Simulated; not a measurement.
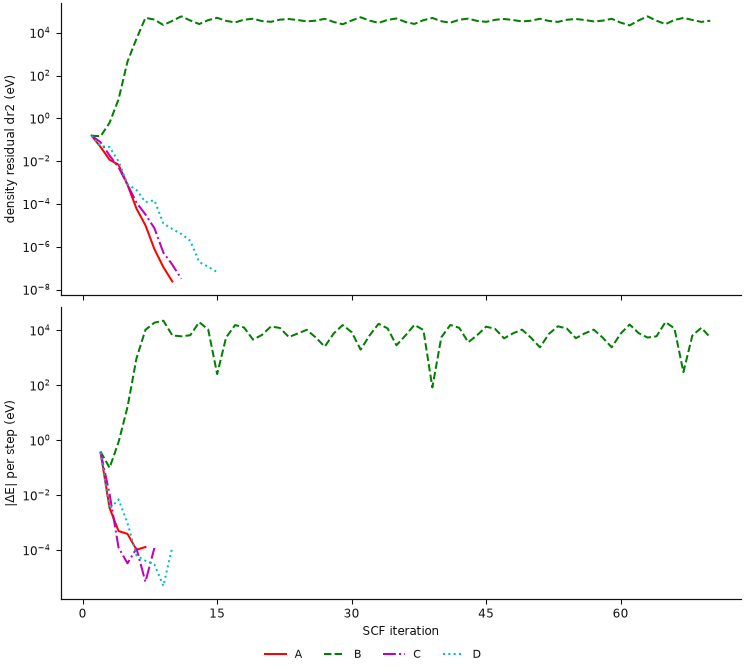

Convergence of one system under several settings.
System: BaNi2P2O8 (R-3, 13 atoms in the cell).
Method: DFT, r2SCAN, PAW, plane waves, scalar-relativistic; cutoff 500 eV, 3×3×3 k-mesh, Fermi–Dirac smearing of 0.05 eV, no spin polarisation.
All start from atomic densities corrected by a trained network.
Iteration limit: 70.

A: Broyden, beta 0.3, history 8, no preconditioner
B: linear mixing, beta 0.7, no preconditioner
C: Anderson, beta 0.2, history 12, no preconditioner
D: Anderson, beta 0.5, history 2, no preconditioner

How did each run end?

Run A converged in 10 iterations. Run C converged in 11 iterations. Run D converged in 15 iterations. Run B stopped unconverged after 70 (divergence).

The converged runs agree in energy within 1 meV per atom.

Time and hardware: 4 timed runs behind this (inputs of 13 atoms; 1 unconverged or failed) lasted 8.9 s to 4.8 min of wall time each, on 2 threads of Arm Neoverse V2. The hosts were shared, so the times are rough. The program was a development build.
